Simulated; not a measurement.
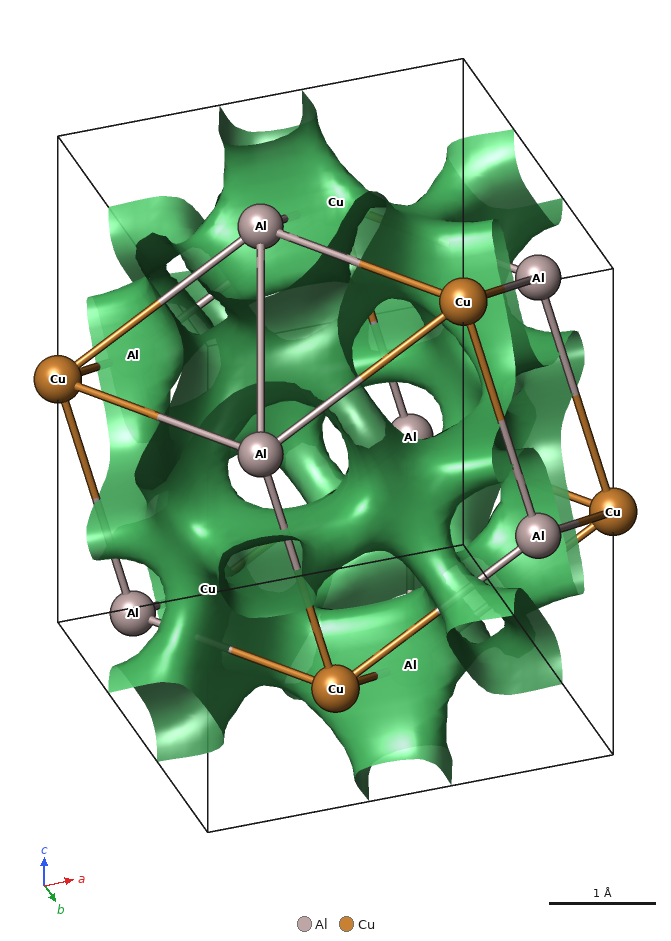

*Al2Cu. Isosurface of the ELF at 0.55 (green), seen at an oblique angle. Core shells and regions of very low density are left out. Sticks mark near contacts.*

Space group Immm; a point of a scan over the structure, not its minimum; a structure from a database of computed crystals, not necessarily the ambient phase; changed on purpose from its base cell (mode 9 frozen in at -0.090 Å, normal strain along z -0.0700); not relaxed (largest force 1.3 eV/Å); computed pressure about 10 GPa in this cell; computed without spin polarisation; PAW files of the earlier set (soft_1).

The calculation used DFT PBE, scalar-relativistic, plane waves, PAW.

```yaml
crystal:
  lattice:
    - [4.08920, 0.00000, 0.00000]
    - [0.00000, 4.08920, 0.00000]
    - [0.00000, 0.00000, 5.37801]
  atoms:
    - { symbol: Al, position: [0.00000, 0.50000, 0.23444] }
    - { symbol: Al, position: [0.50000, 0.00000, 0.73444] }
    - { symbol: Al, position: [0.50000, 0.00000, 0.26556] }
    - { symbol: Al, position: [0.00000, 0.50000, 0.76556] }
    - { symbol: Cu, position: [0.00000, 0.00000, 0.50000] }
    - { symbol: Cu, position: [0.50000, 0.50000, 0.00000] }
```

Question: What do the ELF domains correspond to?

Answer: At this value the surface marks out one network that runs through the whole crystal, counted in one cell of 6 atoms. Regions shared between cells count once.

Values along some short contacts:
Al–Cu (2.40 Å): the ELF peaks at about 0.70 between the atoms. Al–Al (2.52 Å): the ELF peaks at about 0.75 between the atoms.

Question: Does the calculation make it a metal, or give it a gap?

Answer: It is metallic or semimetallic at this level of theory: no gap opens.

Cost: the PBE single point behind this (3 atoms in its input) took 32 s of wall time on 2 threads of Arm Neoverse N1, with a peak memory of 0.59 GiB. Launch command: `dft run input.yaml --threads 2 --pin off --max-ram 4096MiB --backend cpu --events-out ev --progress --plain --runs-dir out`. The host was shared with other jobs. The program was a development build.
